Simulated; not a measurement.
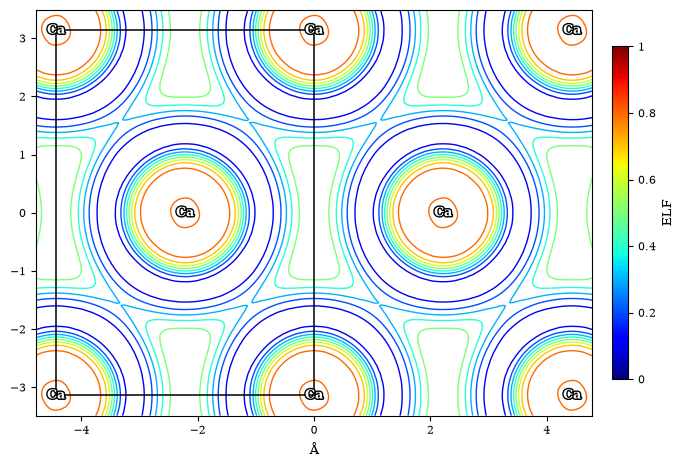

The picture shows: Ca. Electron localisation function on the (110) plane of the conventional cell.

Space group Im-3m (the run itself found I4/mmm).

All numbers below come from an electronic-structure code, DFT PBEsol, scalar-relativistic, plane waves, PAW.

Core electrons are frozen (PAW), and the valence fields are smoothed inside the atomic spheres.

```
Ca
1.0
     3.13654   -3.13654    0.00000
     3.13654    3.13654    0.00000
     0.00000    0.00000    4.43507
Ca
2
Direct
  0.00000 0.00000 0.00000
  0.50000 0.50000 0.50000
```

Q: Read the bonding off the picture.

A:
- The section cuts through Ca sites.
- Ca–Ca (3.84 Å): the ELF is about 0.30 at the midpoint: no shared electron pair shows on this line.
- The features right at Ca lie inside the PAW spheres, where the map follows smoothed inner orbitals and isn't to be read closely.

Cost: a run of the PBEsol single point behind this took 11 s of wall time on one thread of Arm Neoverse V1, with a peak memory of 0.4 GiB. The host was shared, and the program was a development build.
